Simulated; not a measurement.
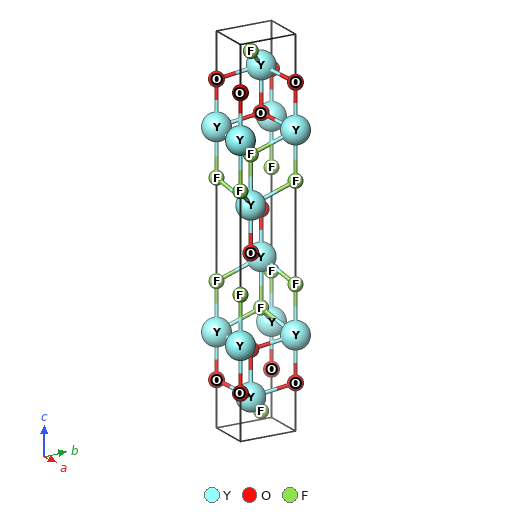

System: YOF, space group R-3m (No. 166). The picture shows the conventional cell.

Input file:
```
crystal:
  lattice:
    - [1.8755386455, 1.0828427419, 6.2233468039]
    - [-1.8755386455, 1.0828427419, 6.2233468039]
    - [0.0, -2.1656854837, 6.2233468039]
  atoms:
    - { symbol: "Y", position: [0.2415541284, 0.2415541284, 0.2415541284] }
    - { symbol: "Y", position: [0.7584458716, 0.7584458716, 0.7584458716] }
    - { symbol: O, position: [0.1213015318, 0.1213015318, 0.1213015318] }
    - { symbol: O, position: [0.8786984682, 0.8786984682, 0.8786984682] }
    - { symbol: F, position: [0.3696581154, 0.3696581154, 0.3696581154] }
    - { symbol: F, position: [0.6303418846, 0.6303418846, 0.6303418846] }
basis:
  ecutwfc: 420
kpoints:
  mp_grid: { grid: [6, 6, 6] }
hamiltonian:
  xc: pbesol
scf:
  occupations: { method: fixed }
output:
  eigenvalues: true
phonons:
  method: dfpt
  dielectric: true
  rigid_motions: translations
  eigenvectors: true
```

Launched with:
```bash
dft run input.yaml --threads 2 --pin off --max-ram 7168MiB --backend cpu --events-out ev --progress --plain --runs-dir out
```

Computed with an electronic-structure code: harmonic phonon frequencies at the zone centre with atoms at rest in the given cell, without the long-range term of polar modes, the three translations left out, imaginary frequencies are negative; plane waves with PAW datasets, Γ-centred k mesh. Level: PBEsol, no spin polarisation.

| setting | value |
| --- | --- |
| wave cutoff | 420 eV |
| k mesh | 6×6×6 |
| occupations | fixed |
| volume relative to the relaxed cell | 0.98 |
| phonon method | linear response |

Predict the zone-centre optical phonon frequencies (the three acoustic modes are left out).

No frequency is imaginary, so the structure is stable to these displacements (zone-boundary modes weren't tested here). The highest mode lies at 490.3 cm⁻¹ (without the field of polar modes). The optical modes lie at 137.9 (×2), 239.4 (×2), 246.5, 257.4, 314.5 (×2), 362.8, 426.5 (×2), 473.9 (×2), 478.6, 490.3 cm⁻¹.

```tsv
frequency (cm⁻¹)
137.9
137.9
239.4
239.4
246.5
257.4
314.5
314.5
362.8
426.5
426.5
473.9
473.9
478.6
490.3
```

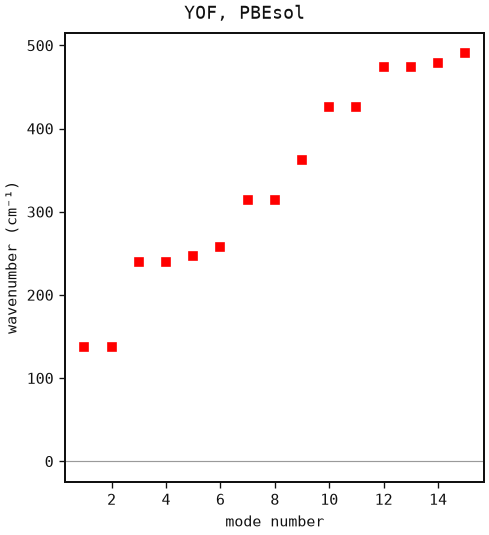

Cost: the PBEsol phonon run behind this needed 5.4 min of wall time on 2 threads of AMD EPYC (Zen 3), with a peak memory of 1 GiB. The host was shared with other jobs. The program was a development build.
